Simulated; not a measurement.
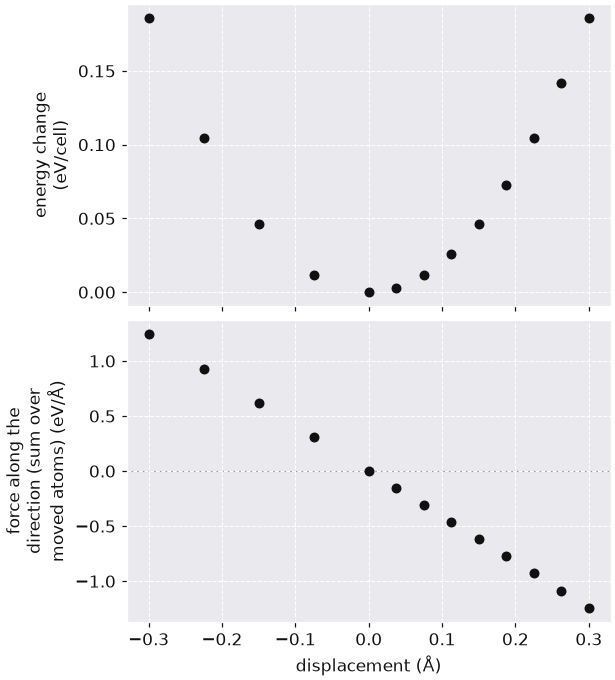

Figure. Energy change and force along the direction (sum over moved atoms) against displacement for BePd, space group Pm-3m (No. 221).

The points at displacement −0.225, −0.075, 0.15 and 0.3 follow from computed ones by symmetry.

The energy rises on both sides of the starting structure, which is therefore the lowest of these points. The energy change is 0.1858 eV/cell at displacement −0.3000 Å and 0.1858 eV/cell at 0.3000 Å; the lowest computed point is at displacement 0.0000 Å (0.0000 eV/cell). The force along the direction (sum over moved atoms) falls from 1.24 eV/Å at displacement −0.3000 Å to −1.24 eV/Å at 0.3000 Å, and changes sign near 0.000 Å. The harmonic force constant k (E = k x²/2 near the start) is 4.11 eV/Å².

Computed with an electronic-structure code: all atoms of one element of a crystal moved along a line, all else fixed, by plane-wave density functional theory with PAW datasets, free energies less that of the undisturbed cell; scalar-relativistic. Level: PBEsol, no spin polarisation.

- wave cutoff: 420 eV
- k mesh: 16×16×16
- occupations: Gaussian
- smearing width: 0.15 eV
- k shift: (0, 0, 0) (mesh steps)
- start: as given
- moved element: Be
- direction: (−1, 0, 0) (Cartesian unit vector)

Starting cell:
```
CELL_PARAMETERS angstrom
2.81300 0.00000 0.00000
0.00000 2.81300 0.00000
0.00000 0.00000 2.81300
ATOMIC_POSITIONS crystal
Be 0.00000 0.00000 0.00000
Pd 0.50000 0.50000 0.50000
```

Keep in mind: reference crystal is not relaxed.

Cost: 9 of the runs behind this (PBEsol single point; inputs of 2 atoms) took 2.8 to 15 s of wall time each (median 10 s), on one thread of Arm Neoverse V1 or Arm Neoverse V2. Launch command: `dft run input.yaml --threads 1 --pin off --max-ram 2560MiB --backend cpu --events-out ev --progress --plain --runs-dir out`. The hosts were shared, and the program was a development build.
